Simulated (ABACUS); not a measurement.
**Mo: 7 runs along one coordinate**

System: Mo (Im-3m, 1 atom in the cell).
Method: Kohn-Sham DFT of a periodic cell, PBEsol, PseudoDojo NC SR 0.4.1 PBEsol standard, no spin polarisation (ABACUS 3.10.1).

The 7 runs differ only in the geometry, by an even scaling of the cell at fixed fractional positions. The structure derives from a Materials Project entry.

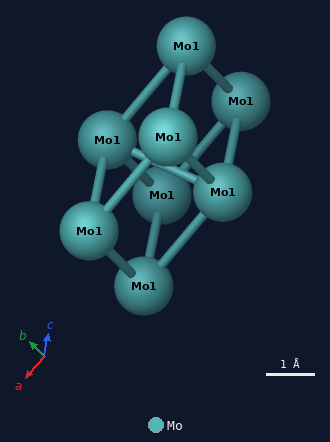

Figure 1. The structure of run 4 (ball-and-stick view of the cell of the calculation, seen at an oblique angle; atoms are numbered from 1 in the order of the input). An atom can appear more than once, as a periodic image.

**Input file of run 4**
```
INPUT_PARAMETERS
suffix              Mo
calculation         scf
basis_type          pw
pseudo_dir          ./
symmetry            1
dft_functional      pbesol
ecutwfc             81
pseudo_rcut         7
nspin               1
nbands              11
ks_solver           dav
smearing_method     fd
smearing_sigma      0.00367493
scf_thr             1e-08
scf_nmax            100
mixing_type         broyden
mixing_beta         0.7
cal_force           1
cal_stress          1
out_chg             1
out_pot             2
out_elf             1
```

**File STRU of run 4**
```
ATOMIC_SPECIES
Mo 95.9500 Mo.upf

LATTICE_CONSTANT
1.8897261246

LATTICE_VECTORS
-1.5838089719 1.5838089719 1.5838089719
1.5838089719 -1.5838089719 1.5838089719
1.5838089719 1.5838089719 -1.5838089719

ATOMIC_POSITIONS
Direct

Mo
0.0
1
0.0000000000 0.0000000000 0.0000000000 1 1 1
```

**File KPT of run 4**
```
K_POINTS
0
Gamma
12 12 12 0 0 0
```

Command:
```bash
OMP_NUM_THREADS=1 mpirun -np 4 abacus > log
```

Lattice vectors (Å) and fractional positions of run 4:
```
  -1.583809    1.583809    1.583809
   1.583809   -1.583809    1.583809
   1.583809    1.583809   -1.583809
Mo  0.000000  0.000000  0.000000
```

Run 6 has the same physical settings and fractional positions; its lattice vectors (Å) are:
```
  -1.604651    1.604651    1.604651
   1.604651   -1.604651    1.604651
   1.604651    1.604651   -1.604651
```

**Results, with one run withheld**

| run | volume per atom (Å³) | free energy per atom, from the lowest run given (meV) | pressure (GPa) |
| --- | --- | --- | --- |
| 1 | 14.938 | 9.20 | 7.86 |
| 2 | 15.256 | 0.00 | 1.49 |
| 3 | 15.574 | 2.78 | −4.24 |
| 4 | 15.892 | 16.30 | −9.36 |
| 5 | 16.209 | 39.45 | −13.95 |
| 6 | 16.527 | ? | ? |
| 7 | 16.845 | 110.69 | −21.75 |

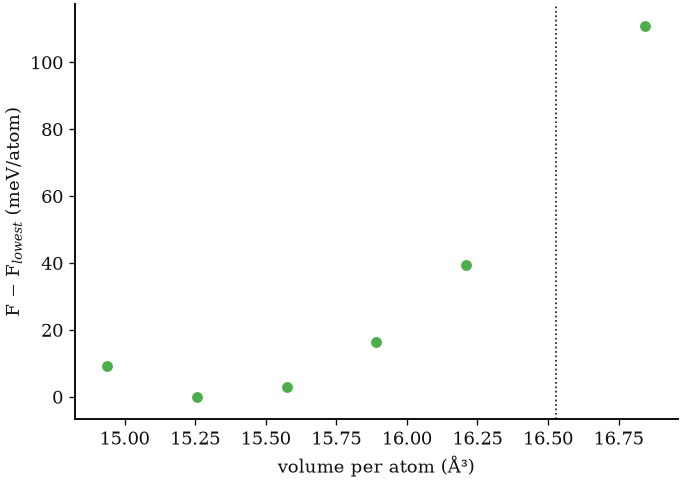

Figure 2. Free energy per atom of the runs given; the dotted line marks run 6.

What should run 6 give?

A cubic polynomial in V^(−2/3) (the Birch–Murnaghan form), fitted to the 6 runs given, misses them by at most 0.03 meV per atom. With x = V^(−2/3) − 0.15905 Å⁻², it reads F = 9.7136 − 6836.9 x + 1.1525e+06 x² + 1.2966e+06 x³ (meV per atom). At run 6 it gives 71.20 meV per atom, and the run itself gives 71.21. The slope of the fit gives a pressure −dF/dV of −18.03 GPa there, and the run prints −18.07 GPa. The fit has its minimum at 15.336 Å³ per atom, where V d²F/dV² gives 284 GPa: the bulk modulus at this level, since symmetry fixes the shape and the positions.

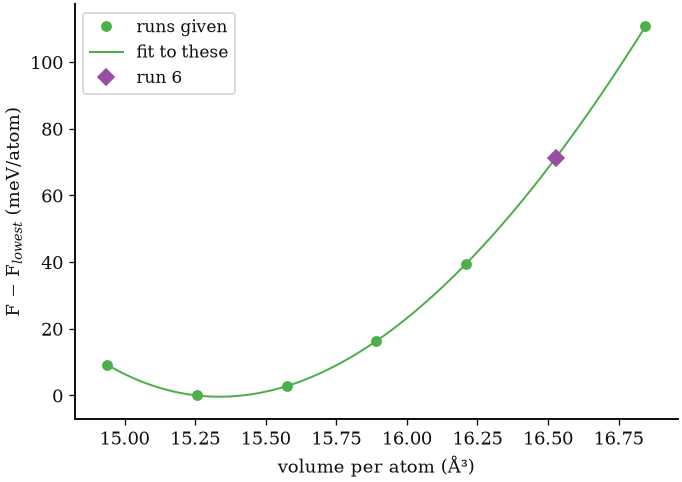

Figure 3. The fit and the withheld run.

**Some lines of the output (run 6)**
```
[...]
                          Volume (Bohr^3) = 111.532
                             Volume (A^3) = 16.5273
 E_Fermi        1.5276771428         20.7851138460
 E_Fermi        1.4463528292         19.6786397960
 E_Fermi        1.4605561545         19.8718859502
 E_Fermi        1.4587202298         19.8469069137
 E_Fermi        1.4587571193         19.8474088204
 E_KS(sigma->0) -140.5483556209      -1912.2584809751
 E_Fermi        1.4587913687         19.8478748073
 final etot is -1912.2598017 eV
 EFERMI = 19.847874807 eV
 TOTAL-PRESSURE: -180.671423 KBAR
 !FINAL_ETOT_IS -1912.2598017348395842 eV
```

Wall times: PBEsol equation of state (6 runs), 2.3 to 4.6 s each on 4 MPI ranks of Intel Xeon Platinum 8375C (Ice Lake); PBEsol single point, 16 s on 4 MPI ranks of Intel Xeon Platinum 8259CL (Skylake/Cascade Lake). This isn't a like-for-like benchmark. The hosts were shared with other jobs.
